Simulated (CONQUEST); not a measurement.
Electronic-structure run, with input and output: Sb (charge +1)

Sb (Pm-3m, 1 atom in the cell, total charge +1), computed with Kohn-Sham DFT of a periodic cell, PBEsol, PseudoDojo NC PBEsol, no spin polarisation (CONQUEST 1.3).

The structure derives from an entry of the Crystallography Open Database.

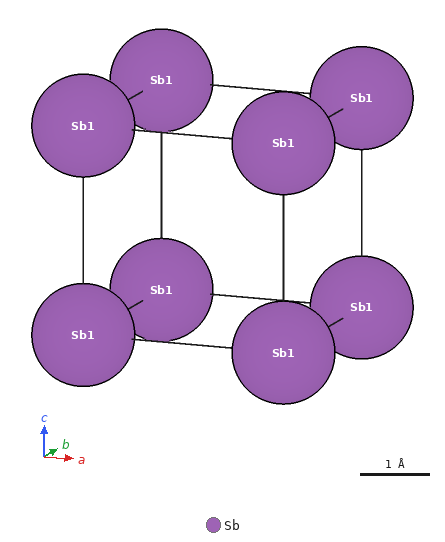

The structure (spheres-only view of the cell of the calculation, seen slightly off an axis; atoms are numbered from 1 in the order of the input).

Input:
```
IO.Title Sb
IO.Coordinates coords.dat
IO.FractionalAtomicCoords T
IO.Iprint 2
IO.Iprint_init 1
General.NumberOfSpecies 1
General.PseudopotentialType hamann
General.NetCharge -1
AtomMove.TypeOfRun static
AtomMove.FullStress T
Grid.GridCutoff 120
DM.SolutionMethod diagon
Diag.MPMesh F
Diag.kT 0.00183747
minE.SCTolerance 1e-6
SC.MaxIters 100
SC.MaxPulay 12
minE.SelfConsistent F
General.LoadRho T
Diag.KspaceLines T
Diag.NumKptLines 6
Diag.NumKpts 8
IO.writeDOS T
%block ChemicalSpeciesLabel
1 121.750 Sb
%endblock
%block Diag.KpointLines
0.000000 0.000000 0.000000
0.000000 0.500000 0.000000
0.000000 0.500000 0.000000
0.500000 0.500000 0.000000
0.500000 0.500000 0.000000
0.000000 0.000000 0.000000
0.000000 0.000000 0.000000
0.500000 0.500000 0.500000
0.500000 0.500000 0.500000
0.000000 0.500000 0.000000
0.500000 0.500000 0.000000
0.500000 0.500000 0.500000
%endblock
```

Machine: 1 thread of Intel Xeon (Sapphire Rapids), 16 GiB of memory available, shared host.

Launch command:
```bash
Conquest (self-consistent run, then this one in the same folder)
```

The program's output:
```
Simulation cell dimensions:     5.9715 a0 x     5.9715 a0 x     5.9715 a0

      Atomic coordinates (a0)
         Atom         X         Y         Z  Species
            1    0.0000    0.0000    0.0000        1
    Using
        This calculation includes non-local pseudopotentials,
         with a maximum core radius of      7.43500937

    Job title: Sb
    Job to be run: static calculation

    Ground state search:
      Support functions represented with PAO basis
      1:1 PAO to SF mapping
      Non-spin-polarised electrons
      Solving for the K matrix using diagonalisation
      Using Fermi-Dirac smearing

    Integration grid size:     32 x   32 x   32

    Integration grid spacing:  0.187 a0 x 0.187 a0 x 0.187 a0

    Number of species:  1
    --------------------------------------------------------
    |   #  mass (au)  Charge (e)  SF Rad (a0)  NSF  Label  |
    --------------------------------------------------------
    |   1    121.750      15.000        7.651   14  Sb     |
    --------------------------------------------------------

    LibXC version:  6. 2. 2
    Using the GGA functional Perdew, Burke & Ernzerhof SOL
    Using the GGA functional Perdew, Burke & Ernzerhof SOL

           radial cut-off to be used is taken to be max PAO cut-off radius for this species:    7.435009

           greatest ang. mom. for making density from PAOs:  2
    Minimum blocs/proc is      512. Maximum blocs/proc is      512
    set_atom_dens: In set_atomic_density, electrons :      14.000000000000
 matrix_size & matrix_size_padH =           14          14

    Screened ion int: energy:     -68.354544824653 Ha

          Harris-Foulkes Energy            :       -90.528759114735038 Ha
          GroundState Energy (E-(1/2)TS)   :       -90.529051611018161 Ha
          Free Energy (E-TS)               :       -90.529344107301284 Ha
          DFT Total Energy                 :       -90.450314250340327 Ha
          Total number of electrons        :        14.000013438808855
      | Number of electrons      =        14.000013
      |* band energy as 2Tr[K.H] =       -11.909870074901992 Ha
      |  screened ion-ion energy =       -68.354544824653374 Ha
      |  Ha correction           =        -1.441880944647079 Ha
      |  XC correction           =        -8.822463270532603 Ha
      | GS Energy as E-(1/2)TS   =       -90.529051611018161 Ha
      | Free Energy as E-TS      =       -90.529344107301284 Ha
      |* Harris-Foulkes energy   =       -90.528759114735038 Ha
      |* DFT total energy        =       -90.450314250340327 Ha
      |  estimated accuracy      =        -0.078444864394712 Ha
    get_E_and_F: Change in energy during last step of electronic optimisation:  0.00000E+00

    BIBLIOGRAPHY: Please consider citing the following references in the conquest.bib file

    CONQUEST:         Bowler2002pt, Miyazaki2004, Nakata2020
    Basis:            Bowler2019
    DM:               Bowler:2006xr
    Pseudopotentials: Hamann2013, Bowler2019
    XC references from LibXC:
```

File coords.dat:
```
    5.9715345538     0.0000000000     0.0000000000
    0.0000000000     5.9715345538     0.0000000000
    0.0000000000     0.0000000000     5.9715345538
1
  0.0000000000   0.0000000000   0.0000000000 1 T T T
```

Results in brief:

| quantity | value |
| --- | --- |
| outcome | converged |
| space group (tolerance 0.01 Å) | Pm-3m (221) |
| electrons treated | 14 |
| Fermi energy of the self-consistent step | −5.324 eV |
| gap on the band path | 0.00 eV |
| wall time | 2.7 s |
| peak memory | 0.11 GiB |

Notes:

Settings noted for this run: SC.MaxPulay set to 12. The settings depart from the standard set-up of this series, which can bear on the numbers. Points of doubt noted for this run: small atomic basis.
